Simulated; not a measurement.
System: BaS4O13.

Input

```
crystal:
  lattice:
    - [4.6426891841, -5.91703217, 0.0]
    - [4.6426891841, 5.91703217, 0.0]
    - [-1.3545817582, 0.0, 9.4743100311]
  atoms:
    - { symbol: Ba, position: [0.19694767, 0.80305233, 0.75] }
    - { symbol: Ba, position: [0.80305233, 0.19694767, 0.25] }
    - { symbol: S, position: [0.57590939, 0.23149608, 0.61722765] }
    - { symbol: S, position: [0.76850392, 0.42409061, 0.88277235] }
    - { symbol: S, position: [0.42409061, 0.76850392, 0.38277235] }
    - { symbol: S, position: [0.23149608, 0.57590939, 0.11722765] }
    - { symbol: S, position: [0.19780424, 0.28867186, 0.57649384] }
    - { symbol: S, position: [0.71132814, 0.80219576, 0.92350616] }
    - { symbol: S, position: [0.80219576, 0.71132814, 0.42350616] }
    - { symbol: S, position: [0.28867186, 0.19780424, 0.07649384] }
    - { symbol: O, position: [0.5106741, 0.0595881, 0.66923772] }
    - { symbol: O, position: [0.9404119, 0.4893259, 0.83076228] }
    - { symbol: O, position: [0.4893259, 0.9404119, 0.33076228] }
    - { symbol: O, position: [0.0595881, 0.5106741, 0.16923772] }
    - { symbol: O, position: [0.73654485, 0.25901854, 0.54616315] }
    - { symbol: O, position: [0.74098146, 0.26345515, 0.95383685] }
    - { symbol: O, position: [0.26345515, 0.74098146, 0.45383685] }
    - { symbol: O, position: [0.25901854, 0.73654485, 0.04616315] }
    - { symbol: O, position: [0.60932517, 0.39067483, 0.75] }
    - { symbol: O, position: [0.39067483, 0.60932517, 0.25] }
    - { symbol: O, position: [0.42816201, 0.2916671, 0.52861642] }
    - { symbol: O, position: [0.7083329, 0.57183799, 0.97138358] }
    - { symbol: O, position: [0.57183799, 0.7083329, 0.47138358] }
    - { symbol: O, position: [0.2916671, 0.42816201, 0.02861642] }
    - { symbol: O, position: [0.23778851, 0.44874384, 0.67637433] }
    - { symbol: O, position: [0.55125616, 0.76221149, 0.82362567] }
    - { symbol: O, position: [0.76221149, 0.55125616, 0.32362567] }
    - { symbol: O, position: [0.44874384, 0.23778851, 0.17637433] }
    - { symbol: O, position: [0.11802929, 0.30463507, 0.43890053] }
    - { symbol: O, position: [0.69536493, 0.88197071, 0.06109947] }
    - { symbol: O, position: [0.88197071, 0.69536493, 0.56109947] }
    - { symbol: O, position: [0.30463507, 0.11802929, 0.93890053] }
    - { symbol: O, position: [0.14309288, 0.11471052, 0.62946422] }
    - { symbol: O, position: [0.88528948, 0.85690712, 0.87053578] }
    - { symbol: O, position: [0.85690712, 0.88528948, 0.37053578] }
    - { symbol: O, position: [0.11471052, 0.14309288, 0.12946422] }
kpoints:
  mp_grid: { grid: [3, 3, 3] }
scf:
  occupations: { method: fermi_dirac, width: 0.02 }
hamiltonian:
  xc: pbe
  pseudopotentials: { kind: paw }
output:
  forces: true
  stress: true
  populations: true
  efg:
    quadrupole_moments_barn: { Ba: 0.236, S: -0.0694, O: -0.02558 }
    contact_densities: true
  write_density: true
  write_potential: true
  elf: true
  volumetric_format: npy
```

Run with:

```sh
dft run input.yaml --threads 1 --pin off --max-ram 2560MiB --backend cpu --events-out ev --progress --plain --runs-dir out
```

Space group C2/c; a structure from a database of computed crystals, not necessarily the ambient phase; not relaxed (largest force 1.3 eV/Å); computed pressure about 7 GPa in this cell.

The calculation used an electronic-structure code, DFT, PBE, plane-wave PAW, default files, scalar-relativistic.

Predict the valence pseudo-density and electron localisation function between the atoms.

Answer. S–O (1.43 Å): the density is about 2.4 e/Å³ at the midpoint; the ELF peaks at about 0.80 between the atoms (a polar covalent bond).

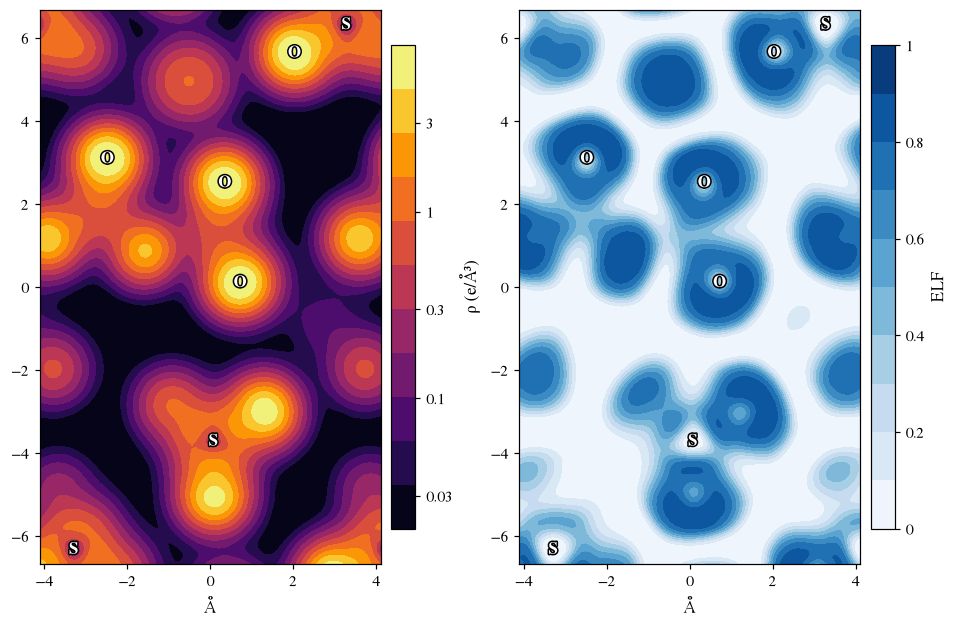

Computed valence pseudo-density and electron localisation function on the (101) plane of the calculation cell, in this order. Atoms just off the plane (Ba, 0.9 Å away, S, 0.7 Å away and O, 0.3 Å away) can leave unmarked features too.

The density is the valence pseudo-density of a PAW calculation; it isn't the true density close to the nuclei.

Timing: the run behind this (36 atoms in its input) needed 95 s (wall time) on one thread of Arm Neoverse V2. The host was shared with other jobs. The program was a development build.
